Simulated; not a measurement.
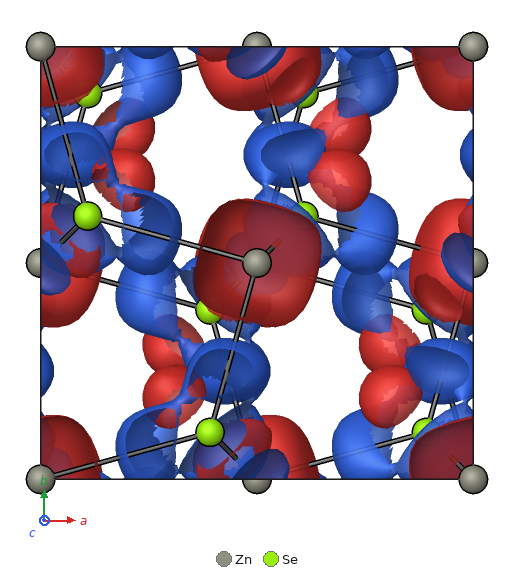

Figure 1: ZnSe2. Deformation density (self-consistent density less superposed neutral spherical atoms): blue surfaces at +0.04 and red ones at −0.04 e/Å³, in the conventional cell seen along the c axis (the regions close to the nuclei are left out). Cores are masked to 0.8 Å (Zn) and 0.8 Å (Se).

Space group Pa-3. The cell comes from a database of computed structures, not from a measurement.

These are results of DFT PBE, scalar-relativistic, plane waves, PAW, not measurements.

Core electrons are frozen (PAW), so the fields are smoothed inside the atomic spheres.

The calculation's input:

```
crystal:
  lattice:
    - [6.374129, 0.0, 0.0]
    - [0.0, 6.374129, 0.0]
    - [0.0, 0.0, 6.374129]
  atoms:
    - { symbol: Zn, position: [0.5, 0.5, 0.0] }
    - { symbol: Zn, position: [0.5, 0.0, 0.5] }
    - { symbol: Zn, position: [0.0, 0.5, 0.5] }
    - { symbol: Zn, position: [0.0, 0.0, 0.0] }
    - { symbol: Se, position: [0.108523, 0.891477, 0.391477] }
    - { symbol: Se, position: [0.891477, 0.391477, 0.108523] }
    - { symbol: Se, position: [0.391477, 0.108523, 0.891477] }
    - { symbol: Se, position: [0.608523, 0.608523, 0.608523] }
    - { symbol: Se, position: [0.891477, 0.108523, 0.608523] }
    - { symbol: Se, position: [0.108523, 0.608523, 0.891477] }
    - { symbol: Se, position: [0.608523, 0.891477, 0.108523] }
    - { symbol: Se, position: [0.391477, 0.391477, 0.391477] }
basis:
  ecutwfc: 420
  fft_grid_basis: typed
kpoints:
  mp_grid: { grid: [6, 6, 6] }
hamiltonian:
  xc: pbe
  pseudopotentials: { kind: paw }
scf:
  occupations: { method: gaussian, width: 0.05 }
output:
  forces: true
  stress: true
  eigenvalues: true
  bader: true
  write_density: true
  volumetric_format: npy
  elf: true
```

Command:

```sh
dft run input.yaml --threads 1 --pin off --max-ram 3072MiB --backend cpu --events-out ev --progress --plain --runs-dir out
```

The picture shows the conventional cell (a = 6.37 Å, b = 6.37 Å, c = 6.37 Å, α = 90.00°, β = 90.00°, γ = 90.00°).

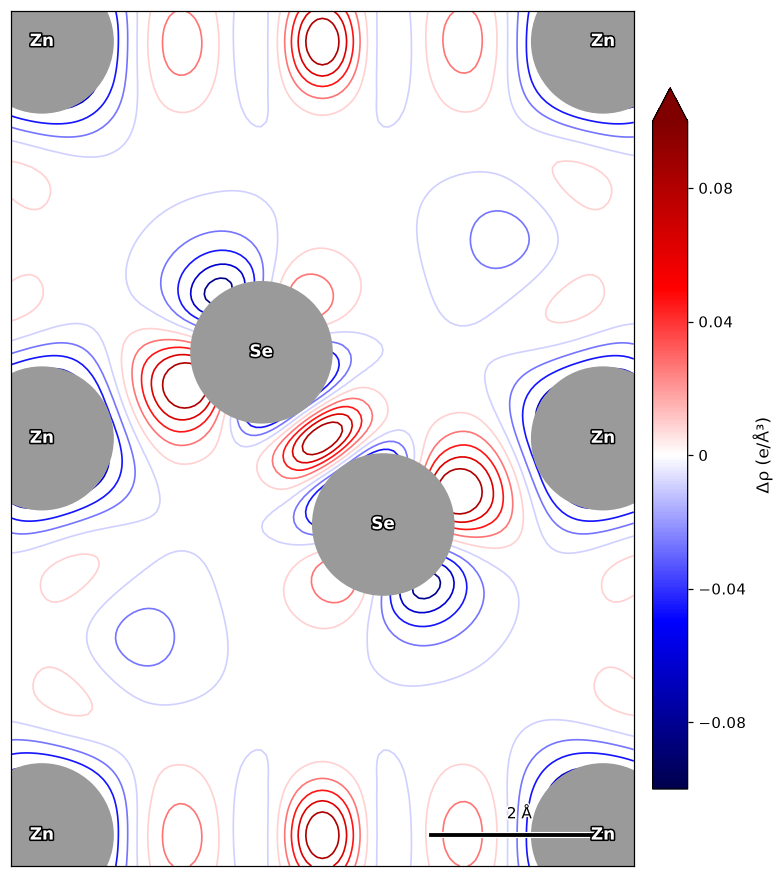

The same field as a map on the (110) plane of the conventional cell, with grey discs over the atomic cores.

### What does the deformation density say about the bonding?

Se–Se (2.40 Å): Δρ is +0.1 e/Å³ at the midpoint, where it peaks: covalent bond charge.
Se–Zn (2.68 Å): Δρ is +0.06 e/Å³ at the midpoint.
Over the whole cell, outside the masked cores, the largest gain, 0.1 e/Å³, lies 1.2 Å from a selenium nucleus, and the largest loss lies at the edge of the masked core of Se.
The rearranged charge, half the integral of |Δρ|, is about 0.20 e an atom.
Bader charges: Zn +0.77 and Se −0.39 e.

The run behind this (12 atoms in its input) took 2.8 min (wall time) on one thread of Arm Neoverse V1, with a peak memory of 0.75 GiB. The host was shared, and the program was a development build.
